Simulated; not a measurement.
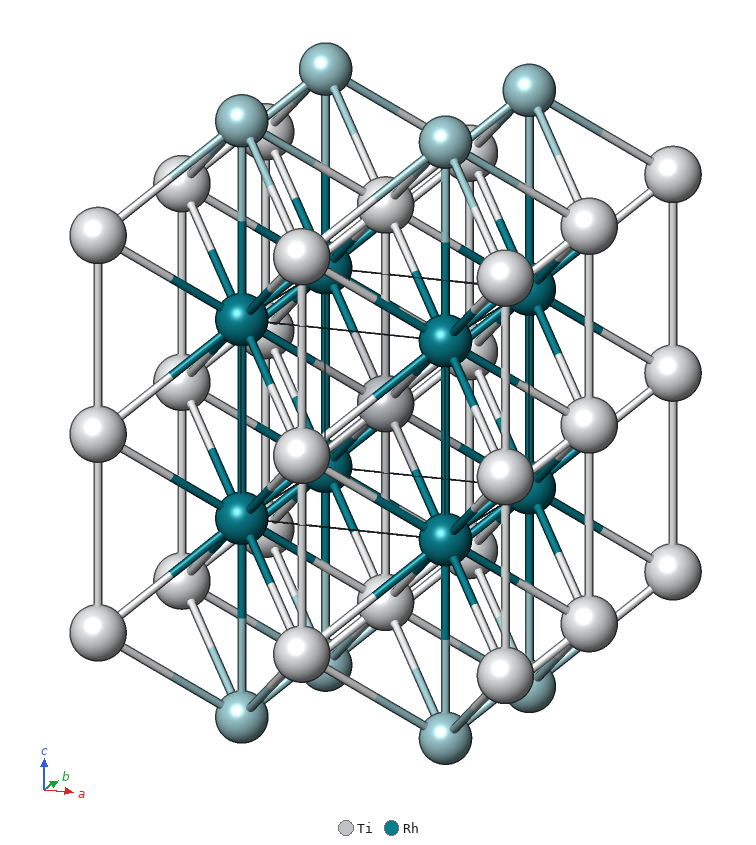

Ball-and-stick representation of a periodic structure, projected slightly off an axis. Atoms at the boundary of the conventional unit cell (the box) are drawn once for each face, edge or corner they touch. Bonded atoms from the next cells complete the picture, in fainter colours. Cell: a = 3.18 Å, b = 3.18 Å, c = 2.97 Å, α = 90.00°, β = 90.00°, γ = 90.00°.

Its origin is a structure listed in the Materials Project. Earlier steps of the study may have refined or changed the cell and positions. An electronic-structure calculation with the program was run on it.

### Characterise what is shown.

The solid is TiRh. Space group P4/mmm (No. 123), lattice primitive tetragonal. One cell contains 1 Ti, 1 Rh, 2 atoms in all. The coordination shell of Ti holds eight Rh and two Ti (about 2.7 Å to Rh, 3.0 Å to Ti). About every Rh there are eight Ti and two Rh (about 2.7 Å to Ti, 3.0 Å to Rh). Some metal-metal contacts may not be counted. The bonds build a three-dimensional framework.

Theory: DFT PBE, scalar-relativistic, plane waves, PAW. Numerical settings: a basis cut at 420 eV, an 18×18×18 mesh of k-points, Gaussian smearing of 0.1 eV, no spin polarisation.

### Classify it as metallic or gapped, with the value.

No gap: in this calculation bands cross the Fermi level.

### Predict the Bader charges.

Ti +1.34 e; Rh -1.34 e.

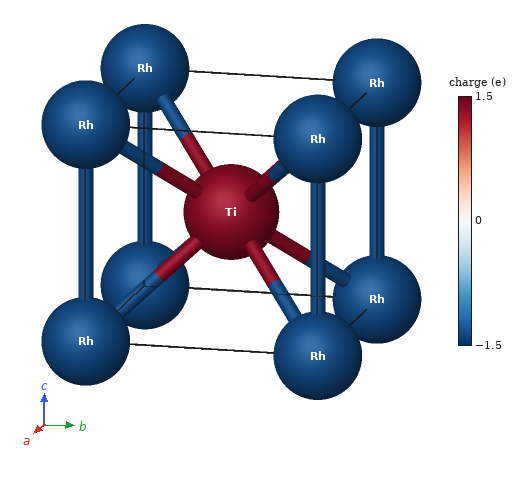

The atoms coloured by those charges. The run's cell of 2 atoms is drawn.

### Is this an equilibrium geometry for the method given?

Yes. All forces vanish to within 0.01 eV/Å. The pressure is 0.0 GPa, close to zero.

Time and hardware: a run of the PBE single point behind this (2 atoms in its input) took 47 s of wall time on one thread of Arm Neoverse V1, with a peak memory of 0.63 GiB. Launch command: `dft run input.yaml --threads 1 --pin off --max-ram 2560MiB --backend cpu --events-out ev --progress --plain --runs-dir out`. The host was shared with other jobs. The program was a development build.
